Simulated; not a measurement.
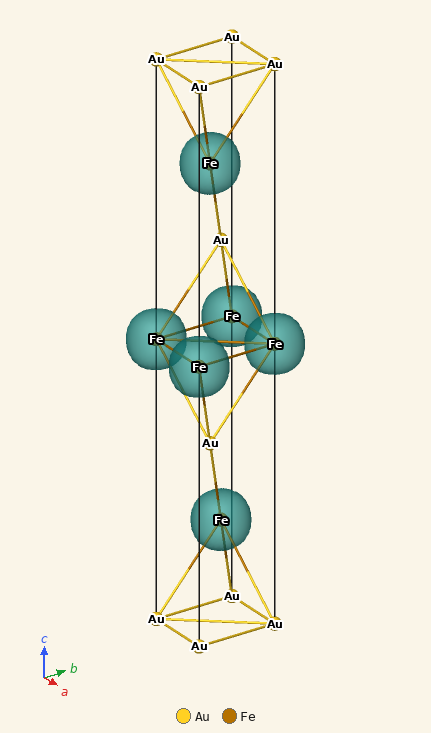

FeAu. Isosurfaces of the spin density (up minus down) at +0.4 (teal) and −0.4 e/Å³ (pink), seen slightly off an axis. Sticks mark near contacts.

Space group R-3m; a structure from a database of computed crystals, not necessarily the ambient phase; spin-polarised.

All numbers below come from Kohn-Sham DFT of a periodic cell, revPBE, built-in PAW.

In a PAW calculation such maps are meaningful between the atoms, not at the nuclei.

```yaml
crystal:
  lattice:
    - [2.82442, 0.00000, 0.00000]
    - [-1.41221, 2.44602, 0.00000]
    - [0.00000, 0.00000, 13.61274]
  atoms:
    - { symbol: Au, position: [0.00000, 0.00000, 0.00000] }
    - { symbol: Au, position: [0.66667, 0.33333, 0.33333] }
    - { symbol: Au, position: [0.33333, 0.66667, 0.66667] }
    - { symbol: Fe, position: [0.33333, 0.66667, 0.16667] }
    - { symbol: Fe, position: [0.00000, 0.00000, 0.50000] }
    - { symbol: Fe, position: [0.66667, 0.33333, 0.83333] }
```

### Describe the spin distribution.

The spin density sits on Fe: +3.0 μB (×3) in one cell of 6 atoms, with smaller moments on other sites: Au (up to +0.06 μB): parallel moments, as they must be, since the calculation's own cell holds one magnetic site. The cell of the calculation (2 atoms) carries 3.0 μB of net spin moment. Only one sign reaches the isovalue.

Run time: the revPBE cell relaxation behind this (2 atoms in its input) needed 44 s (wall time) on 2 threads of Arm Neoverse V2, with a peak memory of 0.46 GiB. Launch command: `dft run input.yaml --threads 2 --pin off --max-ram 5632MiB --backend cpu --events-out ev --progress --plain --runs-dir out`. The host was shared with other jobs. The program was a development build.
